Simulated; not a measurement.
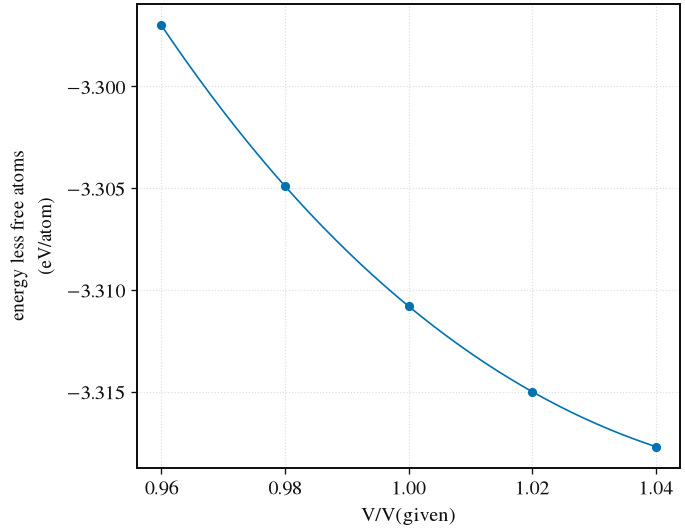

The picture above shows the energy less free atoms against V/V(given) for RbCl, space group Fm-3m (No. 225).

Starting cell:
```xyz
2
Lattice="0.0000 3.2740 3.2740 3.2740 0.0000 3.2740 3.2740 3.2740 0.0000" Properties=species:S:1:pos:R:3 pbc="T T T"
Rb    0.0000    0.0000    0.0000
Cl    3.2740    3.2740    3.2740
```

Computed with an electronic-structure code: periodic Kohn-Sham DFT of a crystal at fixed atoms, scaled to the stated factor times the given cell; pressure positive in compression, energy less spherical unpolarised free atoms. Level: PBE.

```tsv
setting	value
method	all-electron LAPW
relativity	scalar
k mesh	6×6×6
occupations	Fermi–Dirac
smearing width	0.03 eV
basis error target	0.5 (meV/atom)
nucleus	Gaussian
```

V(given) is 35.09 Å³/atom.

From this curve and the settings, what does the calculation give for the pressure at the same points?

The pressure falls from 2.033 GPa at V/V(given) 0.96 to 0.445 GPa at 1.04.

| V/V(given) | pressure (GPa) |
| --- | --- |
| 0.96 | 2.033 |
| 0.98 | 1.567 |
| 1.00 | 1.150 |
| 1.02 | 0.778 |
| 1.04 | 0.445 |

Caveats: the volumes run don't bracket the minimum of the energy, so any equilibrium value is extrapolated.

Timing: 5 timed runs behind this (inputs of 2 atoms) needed 2.6 to 4.9 s of wall time each (median 2.7 s), on one thread (processor not recorded). The program was a development build.
